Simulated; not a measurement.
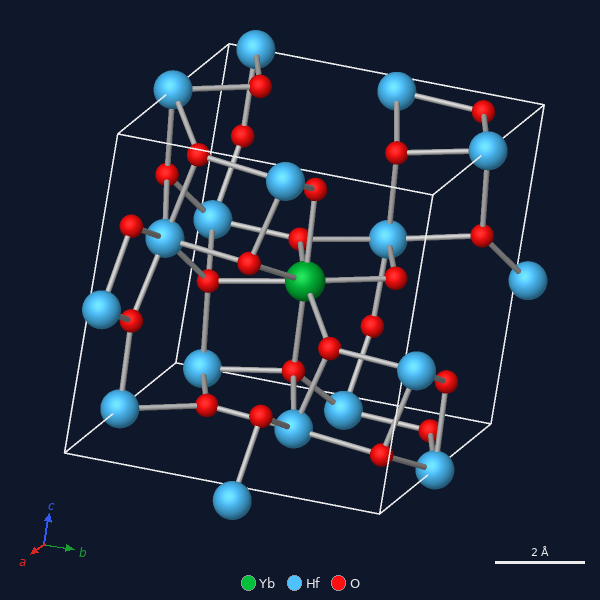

View slightly off an axis, drawn as a ball-and-stick model. Atoms at the boundary of the supercell (the box) are drawn once for each face, edge or corner they touch. The host is HfO$_{2}$, in a cell of 24 sites, and the cell is neutral.

Identify the point defect.

Answer. Ytterbium on a hafnium site (a substitutional impurity). It is bonded to seven O at about 2.2 to 2.3 Å. Not all metal-metal contacts are counted.

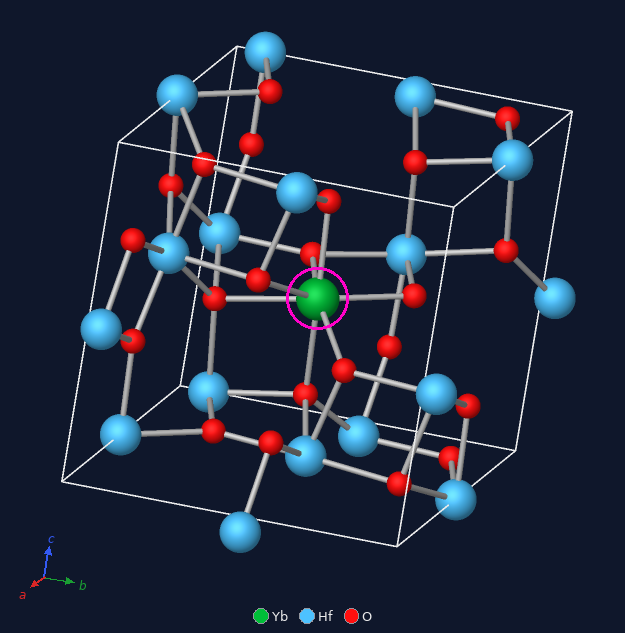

The same cell with a ring at the defect's site.

The atoms were relaxed in the host's cell with the program, DFT PBE+U, scalar-relativistic, plane waves, PAW.

Timing: the PBE+U relaxation behind this (24 atoms in its input) needed 2.8 min of wall time on 8 threads of Arm Neoverse V1, with a peak memory of 2.2 GiB. The machine was shared, and the program was a development build.
